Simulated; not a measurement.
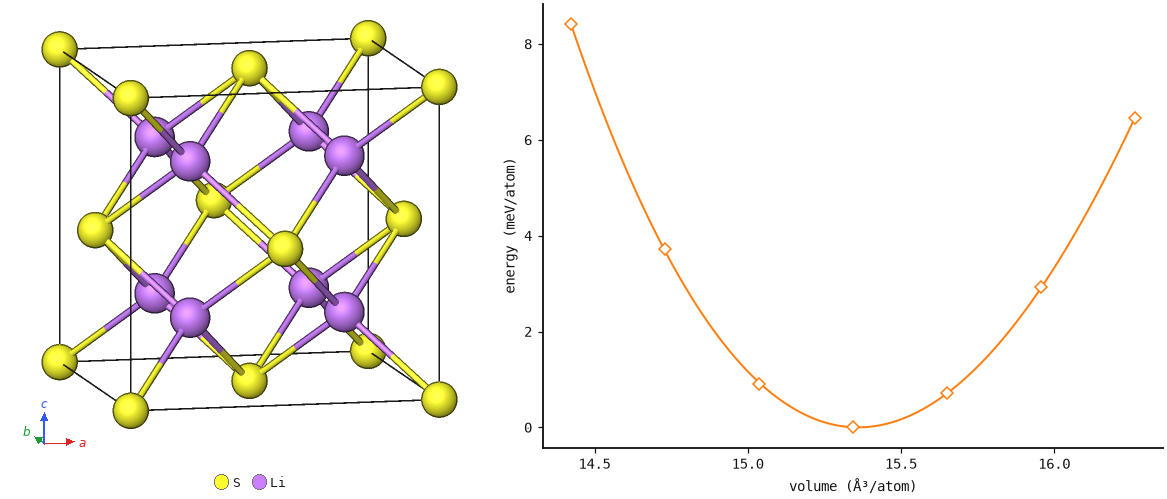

Plotted: energy against volume for Li₂S, space group Fm-3m (No. 225). The conventional cell is drawn beside the plot.

Cell as given: a = 4.023 Å, b = 4.023 Å, c = 4.023 Å, α = 60.00°, β = 60.00°, γ = 60.00°; 3 atoms.

How it was computed, with an electronic-structure code: all-electron LAPW DFT, no spin polarisation; energies at scaled volumes of the given cell, shape and fractions fixed, counted from the fit's minimum, third-order Birch-Murnaghan fit. Level: r2SCAN.

```
         setting                                   value
          k mesh                                   8×8×8
     occupations                             Fermi–Dirac
  smearing width                                 0.05 eV
      potentials  all electron LAPW, scalar relativistic
program settings               basis error eV/atom 0.002
```

This calculation gives: equilibrium volume 15.36 Å³/atom and bulk modulus 42.7 GPa.

Now S is replaced by Se on all its sites, which gives Li₂Se in the same structure. What happens?

The equilibrium volume rises from 15.36 to 17.86 Å³/atom (+16 %) and the bulk modulus falls from 42.7 to 35.2 GPa (−18 %).

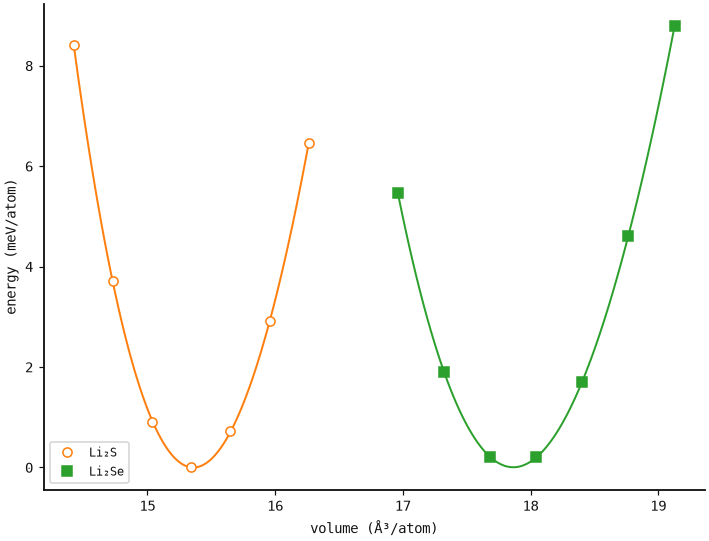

The two results together.

V0 and the bulk modulus come from third-order Birch–Murnaghan fits.

Timing: of two timed runs behind this (r2SCAN equation of state; inputs of 3 atoms), the shorter needed 11 s of wall time and the longer 20 s, on 2 threads of AMD EPYC 7R13 (Zen 3) or Arm Neoverse V1. The hosts were shared, so the times are rough. The program was a development build.
